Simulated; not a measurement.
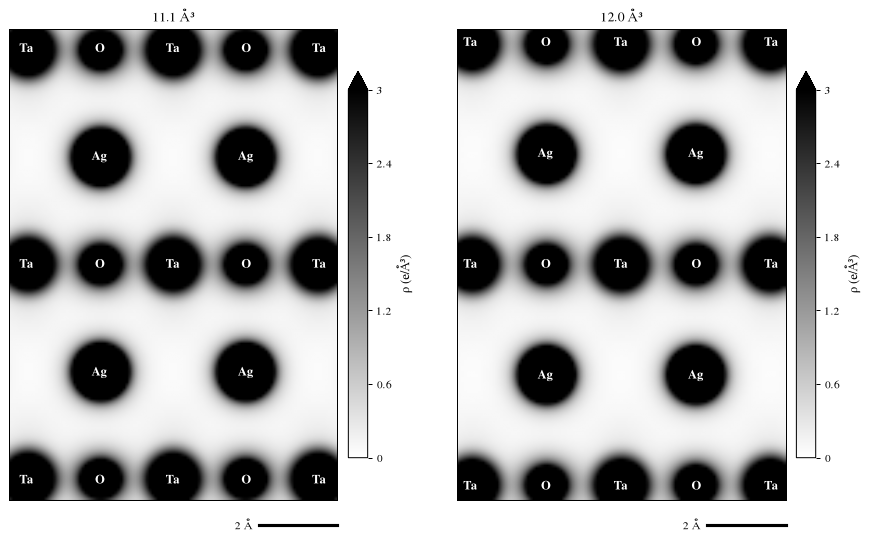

TaAgO3. The valence electron density of cells scaled evenly to different volumes (given per atom above each panel), on the (011̄) plane of each (indices in the axes of the cell below), at one length scale and on one colour scale.

A structure from a database of computed crystals, not necessarily the ambient phase.

Method: DFT LDA, scalar-relativistic, plane waves, PAW.

The largest cell:

```
Ta Ag O
1.0
     3.81582    0.00000    0.00000
     0.00000    3.81582    0.00000
     0.00000    0.00000    4.13444
Ta Ag O
1 1 3
Direct
  0.00000 0.00000 0.00000
  0.50000 0.50000 0.50000
  0.00000 0.00000 0.50000
  0.00000 0.50000 0.00000
  0.50000 0.00000 0.00000
```

| volume (Å³/atom) | Ta–O contact in the plane (Å) | ρ at its midpoint (e/Å³) | pressure (GPa) | gap on the mesh (eV) | 
| --- | --- | --- | --- | --- |
| 11.08 | 1.856 | 1.261 | 27.0 | 1.34 | 
| 11.56 | 1.882 | ? | ? | ? | 
| 12.04 | 1.908 | 1.094 | 2.6 | 1.26 | 

> What values belong in the row with question marks?

Over the known rows ln ρ falls by 2.73 per Å of Ta–O distance (the line through the two), which gives 1.175 e/Å³ at 1.882 Å; the calculation gives 1.179 e/Å³. For the pressure, a straight line in volume between the neighbouring rows gives 14.8 GPa; the calculation gives 13.5, lower because pressure rises ever faster on compression. For the gap on the mesh, a straight line in volume between the neighbouring rows gives 1.30 eV; the calculation gives 1.29.

Timing: 3 timed runs behind this (LDA single point; inputs of 5 atoms) took 23 s of wall time each, on one thread of Arm Neoverse N1. Launch command: `dft run input.yaml --threads 1 --pin off --max-ram 2048MiB --backend cpu --events-out ev --progress --plain --runs-dir out`. The hosts were shared, and the program was a development build.
